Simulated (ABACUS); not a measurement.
Geometry relaxation, with input and output: Tm (part 2 of 2)

Tm (P6₃/mmc, 2 atoms in the cell); Kohn-Sham DFT of a periodic cell, PBE, PseudoDojo NC SR 0.4.1 PBE standard, lanthanides 3+ (f in core), no spin polarisation (ABACUS 3.10.1); cutoff 680.28 eV, 6×6×4 k-mesh, fermi-dirac of 0.05 eV. The structure derives from an entry of the Crystallography Open Database. It belongs to a series of runs on one base structure; here: strain_along_c = -0.06.

Geometry of the input (Å; fractional positions):
```
3.5375  0.0000  0.0000
-1.7688  3.0636  0.0000
0.0000  0.0000  5.2213
Tm 0.6667  0.3333  0.7500
Tm 0.3333  0.6667  0.2500
```

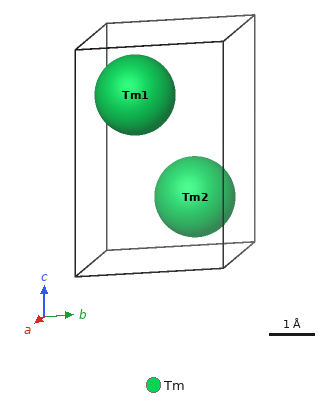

*The input geometry (spheres-only view of the cell of the calculation, seen slightly off an axis; atoms are numbered from 1 in the order of the input).*

Log, continued:
```
 SETUP NONLOCAL PSEUDOPOTENTIALS IN PLANE WAVE BASIS
 Tm non-local projectors:
 projector 1 L=0
 projector 2 L=0
 projector 3 L=1
 projector 4 L=1
 projector 5 L=2
 projector 6 L=2
 projector 7 L=3
      TOTAL NUMBER OF NONLOCAL PROJECTORS = 50

 Init Non-Local PseudoPotential table :
 Init Non-Local-Pseudopotential done.

                                     npwx = 2301

 Make real space PAO into reciprocal space.
       max mesh points in Pseudopotential = 1001
     dq(describe PAO in reciprocal space) = 0.01
                                    max q = 853

 number of pseudo atomic orbitals for Tm is 4
WARNING: norm of atomic wavefunction # 3 of atomic type Tm is 0.999076, renormalized
WARNING: norm of atomic wavefunction # 4 of atomic type Tm is 0.999486, renormalized

 -------------------------------------------
 SELF-CONSISTENT
 -------------------------------------------
                                 init_chg = atomic

 PW ALGORITHM --------------- ION=   1  ELEC=   1--------------------------------
 Notice: Threshold on eigenvalues was too large.
 hsover_error=0.22 > DRHO=0.0118112
 Origin diag ethr = 0.01
 New diag ethr = 5.36871e-05

 Density error is 0.0117075629781
                          Error Threshold = 5.36870604258e-05
----------------------------------------------------------
     Energy           Rydberg                 eV
----------------------------------------------------------
 E_KohnSham     -183.4360768725      -2495.7758642315
 E_Harris       -184.1235721362      -2505.1297171668
 E_Fermi        0.8085314499         11.0006347303
----------------------------------------------------------

 PW ALGORITHM --------------- ION=   1  ELEC=   2--------------------------------

 Density error is 0.000867527378844
                          Error Threshold = 5.32161953551e-05
----------------------------------------------------------
     Energy           Rydberg                 eV
----------------------------------------------------------
 E_KohnSham     -183.4371371077      -2495.7902894726
 E_Harris       -183.5480134412      -2497.2988393814
 E_Fermi        0.8032223439         10.9284006378
----------------------------------------------------------

 PW ALGORITHM --------------- ION=   1  ELEC=   3--------------------------------

 Density error is 3.3805625937e-05
                          Error Threshold = 3.94330626747e-06
----------------------------------------------------------
     Energy           Rydberg                 eV
----------------------------------------------------------
 E_KohnSham     -183.4371935522      -2495.7910574391
 E_Harris       -183.4410061417      -2495.8429303807
 E_Fermi        0.8022101289         10.9146287463
----------------------------------------------------------

 PW ALGORITHM --------------- ION=   1  ELEC=   4--------------------------------

 Density error is 2.99091848272e-07
                          Error Threshold = 1.53661936077e-07
----------------------------------------------------------
     Energy           Rydberg                 eV
----------------------------------------------------------
 E_KohnSham     -183.4371981836      -2495.7911204517
 E_Harris       -183.4346760077      -2495.7568044882
 E_Fermi        0.8021428703         10.9137136455
----------------------------------------------------------

 PW ALGORITHM --------------- ION=   1  ELEC=   5--------------------------------

 Density error is 4.74475880107e-08
                          Error Threshold = 1.35950840124e-09
----------------------------------------------------------
     Energy           Rydberg                 eV
----------------------------------------------------------
 E_KohnSham     -183.4371982763      -2495.7911217136
 E_Harris       -183.4364341166      -2495.7807247878
 E_Fermi        0.8021662379         10.9140315791
----------------------------------------------------------

 PW ALGORITHM --------------- ION=   1  ELEC=   6--------------------------------

 Density error is 5.4636996859e-09
                          Error Threshold = 2.15670854594e-10
----------------------------------------------------------
     Energy           Rydberg                 eV
----------------------------------------------------------
 E_KohnSham     -183.4371982792      -2495.7911217532
 E_KS(sigma->0) -183.4363952345      -2495.7801957692
 E_Harris       -183.4374451931      -2495.7944811888
 E_band         -20.6698431423       -281.2276435018
 E_one_elec     -41.5183691086       -564.8863915443
 E_Hartree      25.9281418426        352.7704676110
 E_xc           -46.6244253254       -634.3578504007
 E_Ewald        -121.2209395983      -1649.2954954512
 E_entropy(-TS) -0.0016060894        -0.0218519679
 E_descf        0.0000000000         0.0000000000
 E_exx          0.0000000000         0.0000000000
 E_Fermi        0.8021827728         10.9142565469
----------------------------------------------------------

 charge density convergence is achieved
 final etot is -2495.7911218 eV
 EFERMI = 10.914256547 eV

 STATE ENERGY(eV) AND OCCUPATIONS    NSPIN == 1
 1/6 kpoint (Cartesian) = 0.0000 0.0000 0.0000 (2273 pws)
       1       -41.4784      0.0138889
       2       -41.4033      0.0138889
       3       -14.7468      0.0138889
       4       -14.1590      0.0138889
       5       -14.1590      0.0138889
       6       -14.0076      0.0138889
       7       -14.0076      0.0138889
       8       -13.9116      0.0138889
       9        5.12810      0.0138889
      10        8.62640      0.0138889
      11        12.4710    4.17590e-16
      12        12.8778    1.22334e-19
      13        12.8778    1.22334e-19
      14        13.7999    1.19754e-27
      15        13.7999    1.19754e-27

 2/6 kpoint (Cartesian) = -0.047114 0.027201 0.0000 (2301 pws)
       1       -41.4687      0.0833333
       2       -41.4025      0.0833333
       3       -14.6865      0.0833333
       4       -14.2545      0.0833333
       5       -14.1959      0.0833333
       6       -14.1098      0.0833333
       7       -14.0162      0.0833333
       8       -13.9500      0.0833333
       9        5.78444      0.0833333
      10        9.20071      0.0833333
      11        11.7028    1.17823e-08
      12        11.7984    1.74423e-09
      13        13.1580    2.70370e-21
      14        13.4064    1.88087e-23
      15        13.4656    5.75154e-24

 3/6 kpoint (Cartesian) = -0.094229 0.054403 0.0000 (2287 pws)
       1       -41.4467      0.0833333
       2       -41.4034      0.0833333
       3       -14.5359      0.0833333
       4       -14.4477      0.0833333
       5       -14.2984      0.0833333
       6       -14.2636      0.0833333
       7       -14.0559      0.0833333
       8       -14.0387      0.0833333
       9        7.39934      0.0833333
      10        9.79494      0.0833333
      11        10.5206      0.0833016
      12        10.8927      0.0504951
      13        12.6584    5.90721e-17
      14        12.9315    2.50930e-19
      15        13.0599    1.92267e-20

 4/6 kpoint (Cartesian) = 0.14134 0.24481 0.0000 (2282 pws)
       1       -41.4321      0.0416667
       2       -41.4073      0.0416667
       3       -14.5451      0.0416667
       4       -14.4206      0.0416667
       5       -14.3860      0.0416667
       6       -14.2955      0.0416667
       7       -14.1489      0.0416667
       8       -14.0515      0.0416667
       9        8.64222      0.0416667
      10        9.40961      0.0416667
      11        10.0477      0.0416667
      12        10.6069      0.0415777
      13        12.3677    9.88942e-15
      14        12.9226    1.49677e-19
      15        13.6964    2.84720e-26

 5/6 kpoint (Cartesian) = -0.047114 0.081604 0.0000 (2279 pws)
       1       -41.4527      0.0833333
       2       -41.4026      0.0833333
       3       -14.5793      0.0833333
       4       -14.3479      0.0833333
       5       -14.3392      0.0833333
       6       -14.1841      0.0833333
       7       -14.0619      0.0833333
       8       -14.0235      0.0833333
       9        6.95122      0.0833333
      10        10.0022      0.0833333
      11        10.8324      0.0697620
      12        10.8749      0.0572822
      13        12.5889    2.37010e-16
      14        12.6735    4.36519e-17
      15        13.3112    1.26213e-22

 6/6 kpoint (Cartesian) = 0.14134 0.19041 0.0000 (2257 pws)
       1       -41.4322       0.166667
       2       -41.4073       0.166667
       3       -14.4991       0.166667
       4       -14.4222       0.166667
       5       -14.3779       0.166667
       6       -14.2976       0.166667
       7       -14.1467       0.166667
       8       -14.1083       0.166667
       9        8.64327       0.166667
      10        9.96810       0.166667
      11        10.1318       0.166667
      12        10.4841       0.166636
      13        12.2695    2.81961e-13
      14        12.8362    3.37103e-18
      15        13.4018    4.12471e-23

------------------------------------------------------------------------------------------
 TOTAL-FORCE (eV/Angstrom)
------------------------------------------------------------------------------------------
                       Tm1         0.0000000000         0.0000000000         0.0000000000
                       Tm2         0.0000000000         0.0000000000         0.0000000000
------------------------------------------------------------------------------------------

----------------------------------------------------------------
 TOTAL-STRESS (KBAR)
----------------------------------------------------------------
        12.6795467908        -0.0000000000         0.0000000000
        -0.0000000000        12.6795467907         0.0000000000
        -0.0000000000         0.0000000000        52.9549710459
----------------------------------------------------------------
 TOTAL-PRESSURE: 26.104688 KBAR

 --------------------------------------------
 !FINAL_ETOT_IS -2495.7911217531582224 eV
 --------------------------------------------
```

File opt.log:
```
       Step          Energy          fmax
LBFGS:    0    -2495.791122        0.000000
```

Standard output:
```
ABACUS v3.10.1

               Atomic-orbital Based Ab-initio Computation at UStc

 UNIFORM GRID DIM        : 32 * 32 * 45
 UNIFORM GRID DIM(BIG)   : 32 * 32 * 45
 ---------------------------------------------------------
 Self-consistent calculations for electrons
 ---------------------------------------------------------
 SPIN    KPOINTS         PROCESSORS  THREADS
 1       21              4           4
 ---------------------------------------------------------
 Use plane wave basis
 ---------------------------------------------------------
 ELEMENT NATOM       XC
 Tm      2
 ---------------------------------------------------------
 Initial plane wave basis and FFT box
 ---------------------------------------------------------
 -------------------------------------------
 SELF-CONSISTENT :
 -------------------------------------------
 START CHARGE      : atomic
 ITER       ETOT/eV          EDIFF/eV         DRHO
 DA1     -2.49577586e+03   0.00000000e+00   1.1708e-02
 DA2     -2.49579029e+03  -1.44252412e-02   8.6753e-04
 DA3     -2.49579106e+03  -7.67966485e-04   3.3806e-05
 DA4     -2.49579112e+03  -6.30126285e-05   2.9909e-07
 DA5     -2.49579112e+03  -1.26186294e-06   4.7448e-08
 DA6     -2.49579112e+03  -3.95598965e-08   5.4637e-09
----------------------------------------------------------------
 TOTAL-STRESS (KBAR)
----------------------------------------------------------------
        12.6795467908        -0.0000000000         0.0000000000
        -0.0000000000        12.6795467907         0.0000000000
        -0.0000000000         0.0000000000        52.9549710459
----------------------------------------------------------------
 TOTAL-PRESSURE: 26.104688 KBAR
```

Summary:

| quantity | value |
| --- | --- |
| outcome | converged |
| space group (tolerance 0.01 Å) | P6₃/mmc (194) |
| electrons treated | 22 |
| free energy | −2495.7911 eV |
| Fermi energy | 10.914 eV |
| gap on the k-point mesh | none (metallic) |
| pressure | 2.61 GPa |
| final volume | 56.59 Å³ |
| largest force (length of the vector) | under 0.001 eV/Å |

Points of doubt noted for this run: f electrons in core.

Hardware: 4 MPI ranks of Intel Xeon Platinum 8259CL (Skylake/Cascade Lake). The host was shared with other jobs.
